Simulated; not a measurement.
**EuMn$_{2}$As$_{2}$: density, localisation and related maps**

Input

```
crystal:
  lattice:
    - [4.287, 0.0, 0.0]
    - [-2.1435, 3.712650906, 0.0]
    - [0.0, 0.0, 7.225]
  atoms:
    - { symbol: Eu, position: [0.0, 0.0, 0.0], spin: 7.0 }
    - { symbol: As, position: [0.6666666667, 0.3333333333, 0.74] }
    - { symbol: As, position: [0.3333333333, 0.6666666667, 0.26] }
    - { symbol: Mn, position: [0.6666666667, 0.3333333333, 0.38], spin: 4.0 }
    - { symbol: Mn, position: [0.3333333333, 0.6666666667, 0.62], spin: 4.0 }
hamiltonian:
  xc: pbesol
  pseudopotentials: { kind: paw }
magnetization:
  spin_polarized: true
kpoints:
  mp_grid: { grid: [7, 7, 4] }
scf:
  occupations: { method: fermi_dirac, width: 0.05 }
output:
  forces: true
  stress: true
  eigenvalues: true
  write_density: true
  write_potential: true
  elf: true
  volumetric_format: npy
```

Command:

```sh
dft run input.yaml --threads 2 --pin off --max-ram 5632MiB --backend cpu --events-out ev --progress --plain --runs-dir out
```

Below, planes, directions and counts refer to the conventional cell (a = 4.29 Å, b = 4.29 Å, c = 7.22 Å, α = 90.00°, β = 90.00°, γ = 120.00°).

Space group P-3m1; computed pressure about −6 GPa in this cell; the SCF solution may not be the lowest one; no Hubbard U on the f states and no spin–orbit coupling; the program warned that another magnetic order may lie lower; spin-polarised.

The calculation used an electronic-structure code, Kohn-Sham DFT of a periodic cell, PBEsol, built-in PAW.

In a PAW calculation such maps are meaningful between the atoms, not at the nuclei.

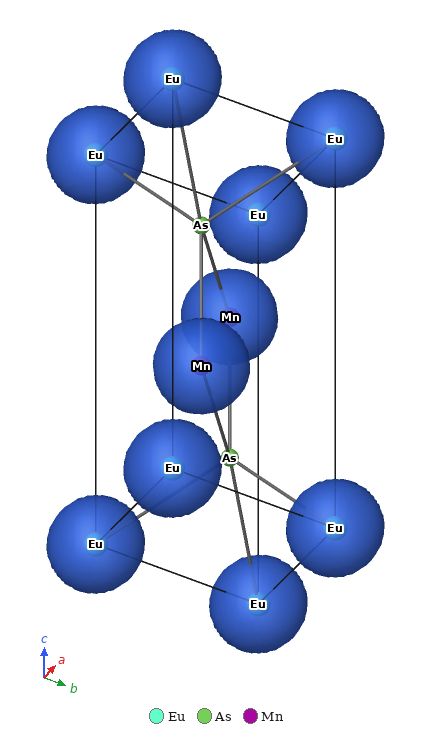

Figure 1. Isosurface of the spin density at +0.3 e/Å³ (blue), seen at an oblique angle. Sticks mark near contacts.

Q: Where is the spin, and how is it ordered?

A: The spin density sits on Eu: +6.7 μB; Mn: +3.8 μB (×2) in one cell of 5 atoms: parallel moments (a ferromagnetic arrangement) in this solution. The cell of the calculation (5 atoms) carries 15.3 μB of net spin moment.

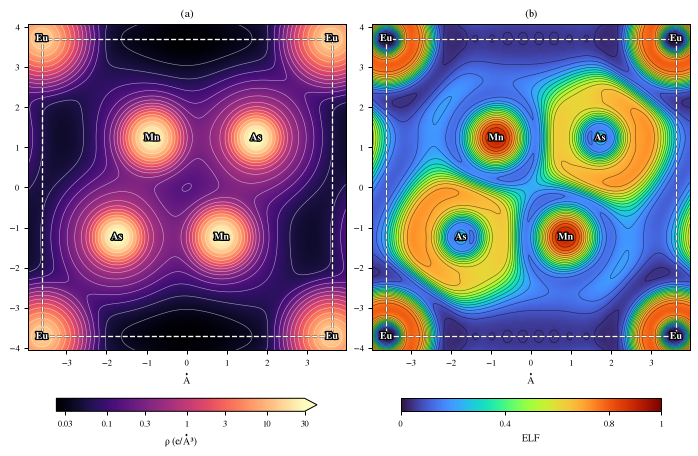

Figure 2. (a) valence pseudo-density; (b) ELF on the (110) plane of the conventional cell.

Q: Describe what can be read from this map.

A:
- Atoms in the plane: Eu, As and Mn.
- Mn–As (2.60 Å): ρ at the midpoint is about 0.35 e/Å³; the ELF is about 0.45 at the midpoint.
- Eu–As (3.11 Å): ρ at the midpoint is about 0.18 e/Å³; the ELF is about 0.20 at the midpoint.
- Between the atoms the lowest density in this plane is 0.02 e/Å³.
- The features right at Eu and Mn lie inside the PAW spheres, where the map follows smoothed inner orbitals and isn't to be read closely.

Timing: the PBEsol single point behind this (5 atoms in its input) took 19 s on 2 threads of Intel Xeon 6975P-C (Granite Rapids), with a peak memory of 0.76 GiB. The host was shared, so the time is rough. The program was a development build.
